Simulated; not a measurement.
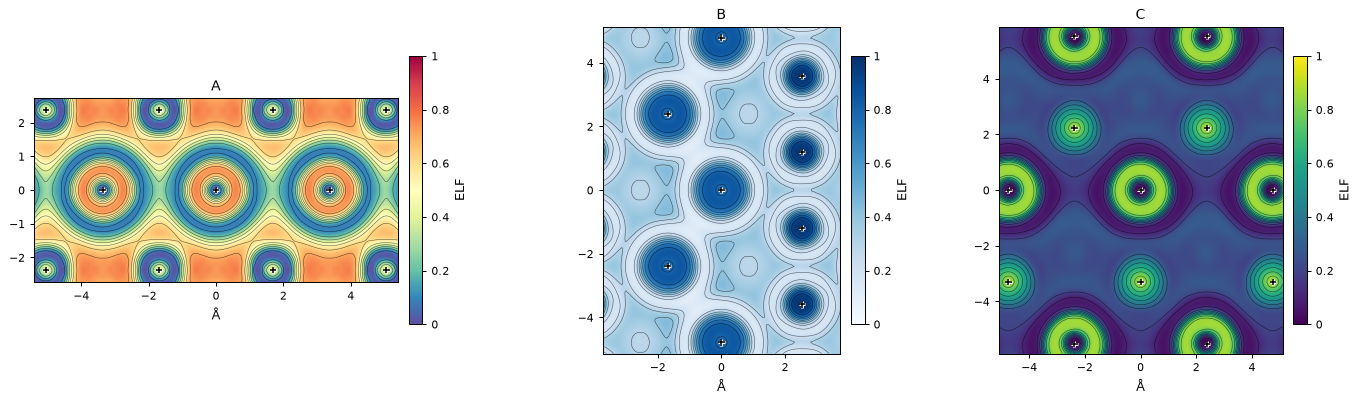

The ELF of 3 systems, each on a plane through atoms (crosses mark nuclei in the plane).

The calculation used DFT PBEsol, scalar-relativistic, plane waves, PAW.

System 1: HfCo₂, the (101) plane of the conventional cell. Space group Fd-3m; spin-polarised.

```
Hf Co
1.0
     6.77010    0.00000    0.00000
     0.00000    6.77010    0.00000
     0.00000    0.00000    6.77010
Hf Co
8 16
Direct
  0.00000 0.00000 0.00000
  0.50000 0.50000 0.00000
  0.50000 0.00000 0.50000
  0.00000 0.50000 0.50000
  0.25000 0.25000 0.25000
  0.75000 0.75000 0.25000
  0.75000 0.25000 0.75000
  0.25000 0.75000 0.75000
  0.62500 0.12500 0.12500
  0.12500 0.62500 0.12500
  0.12500 0.12500 0.62500
  0.62500 0.62500 0.62500
  0.62500 0.37500 0.37500
  0.12500 0.87500 0.37500
  0.12500 0.37500 0.87500
  0.62500 0.87500 0.87500
  0.87500 0.37500 0.12500
  0.37500 0.87500 0.12500
  0.37500 0.37500 0.62500
  0.87500 0.87500 0.62500
  0.87500 0.12500 0.37500
  0.37500 0.62500 0.37500
  0.37500 0.12500 0.87500
  0.87500 0.62500 0.87500
```

System 2: SrAg₂, the (011̄) plane of the conventional cell. Space group Imma.

System 3: ScAl, the (011̄) plane of the conventional cell. Space group Pm-3m; a structure from a database of computed crystals, not necessarily the ambient phase.

```yaml
crystal:
  lattice:
    - [3.37035, 0.00000, 0.00000]
    - [0.00000, 3.37035, 0.00000]
    - [0.00000, 0.00000, 3.37035]
  atoms:
    - { symbol: Sc, position: [0.50000, 0.50000, 0.50000] }
    - { symbol: Al, position: [0.00000, 0.00000, 0.00000] }
```

Q: Which map belongs to which system?

A: Panel A is system 3, ScAl: the plane holds Sc and Al. Sc–Al (2.92 Å): the ELF peaks at about 0.60 in the valence shell of Al, 1.1 Å from its nucleus, and is about 0.30 at the midpoint. Panel B is system 1, HfCo₂: the plane holds Hf and Co. Co–Co (2.39 Å): the ELF is about 0.30 at the midpoint (no localised pair shows between them). Panel C is system 2, SrAg₂: the plane holds Sr and Ag. Sr–Ag (3.26 Å): the ELF is about 0.10 at the midpoint (no shared electron pair shows on this line).

Run times: 3 timed runs behind this (inputs of 2 to 6 atoms) took 8.2 s to 5.7 min of wall time each, on one thread of Arm Neoverse V1 or Intel Xeon at 2.5 GHz (Skylake/Cascade Lake). For example: PBEsol single point, 8.2 s. Launch command: `dft run input.yaml --threads 1 --pin off --max-ram 2560MiB --backend cpu --events-out ev --progress --plain --runs-dir out`. The hosts were shared, so the times are rough. The program was a development build.
